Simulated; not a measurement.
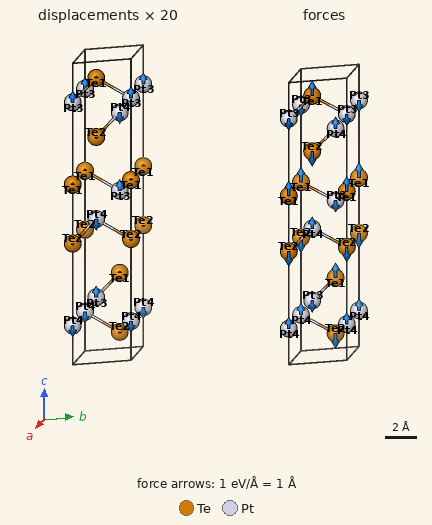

Left: a symmetric starting cell of TePt, with blue arrows for the displacements applied to it (without the part that the change of the cell carries along). Right: the displaced structure with the computed forces. Besides, the cell is strained by −6.4 % along c and −0.4 % across it (volume −7.2 %). Style: ball-and-stick. Shown: the conventional cell (3 times the calculation's cell), slightly off an axis. Lengths and directions refer to the drawn axes.

These are results of an electronic-structure code, DFT PBEsol, scalar-relativistic, plane waves, PAW, not measurements. (plane-wave cutoff 420 eV; k-point mesh 12 × 12 × 12; occupations gaussian; smearing width 0.1 eV; no spin polarisation)

> Describe the distortion and the response.

Atoms are displaced by up to 0.04 Å (root mean square over those that move 0.03 Å) relative to the cell: Pt4 0.04 Å along −c, Te1 0.01 Å along +c. No relaxation follows. The starting cell wasn't computed here and needn't be at equilibrium, so pressure and forces aren't due to the change alone. The pressure is 9.0 GPa (not all of it need come from the change, since the unchanged cell can be under pressure at this level too). The principal stresses (compression positive) are 9.2 GPa along c and 8.9 GPa across it. The largest forces, 1 eV/Å, act on Te1 and Te2; on Te1 it points along +c. The forces point partly back along the displacements (cosine −0.47). Some distances before and after: Pt–Te 2.593 → 2.534 Å. The space group stays R-3m (No. 166).

Cost: the PBEsol single point behind this (4 atoms in its input) took 39 s on one thread (processor not recorded). The command was `dft run input.yaml --threads 1 --pin off --max-ram 1331MiB --backend cpu --events-out ev --progress --plain --runs-dir out`. The program was a development build.
